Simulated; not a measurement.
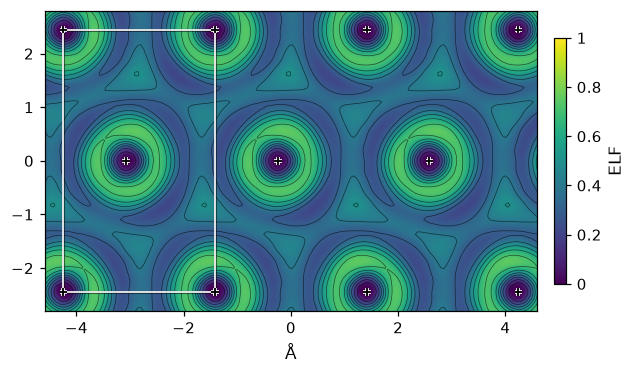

The electron localisation function on a plane through atoms (crosses mark nuclei in the plane).

Level of theory: Kohn-Sham DFT of a periodic cell, LDA, built-in PAW.

Candidates:
A. W, a = 2.83 Å, b = 4.90 Å, c = 4.96 Å, α = 90.00°, β = 90.00°, γ = 90.00°. Space group Pbcm; a structure from a database of computed crystals, not necessarily the ambient phase; computed pressure about −20 GPa in this cell.
B. MnNi3, a = 3.52 Å, b = 3.52 Å, c = 3.52 Å, α = 90.00°, β = 90.00°, γ = 90.00°. Space group Pm-3m; computed pressure about −11 GPa in this cell; spin-polarised.

> Which candidate gave the map?

Candidate A: W on the (001) plane of the conventional cell, which holds W. W–W (2.71 Å): the ELF is about 0.40 at the midpoint. W–W (2.83 Å): the ELF is about 0.35 at the midpoint.

Timing: of two timed runs behind this (LDA single point; inputs of 4 atoms), the shorter took 5.6 s of wall time and the longer 6.6 s, on 2 threads of Arm Neoverse V1. The hosts were shared, so the times are rough. The program was a development build.
